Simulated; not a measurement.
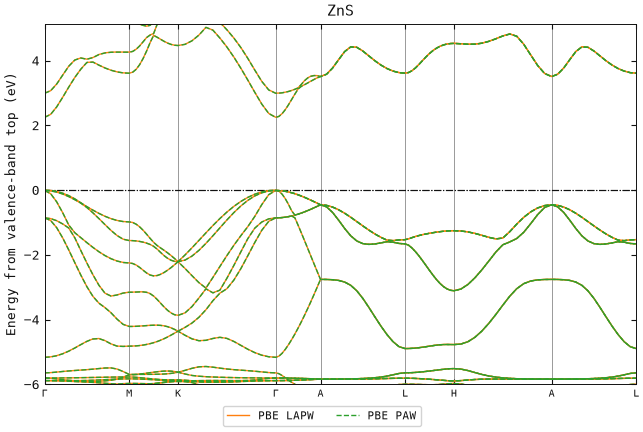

Band structures of ZnS, space group P6_3mc (No. 186), 4 atoms in the cell, by two methods on the same cell. Each is counted from its own valence-band top.

How do the methods compare?

The gap hardly changes: PBE LAPW gives a gap of 2.25 eV along the path and PBE PAW gives a gap of 2.25 eV along the path. Over the top 3 filled bands the two differ by 0.00 eV on average.

Settings. PBE LAPW: DFT, PBE, all-electron LAPW, scalar-relativistic, no spin polarisation, 8×8×5 k mesh, Fermi-Dirac smearing of 0.03 eV. PBE PAW: DFT, PBE, PAW with the program's default frozen-core files, scalar-relativistic, no spin polarisation, 8×8×5 k mesh, 420 eV cutoff.

The atoms aren't at rest in this cell (largest force 0.3 eV/Å), so the relaxed material can differ.

Run times: of two timed runs behind this (inputs of 4 atoms), the shorter took 42 s of wall time and the longer 73 s, on one thread of Intel Xeon Platinum 8488C (Sapphire Rapids). The hosts were shared, and the program was a development build.
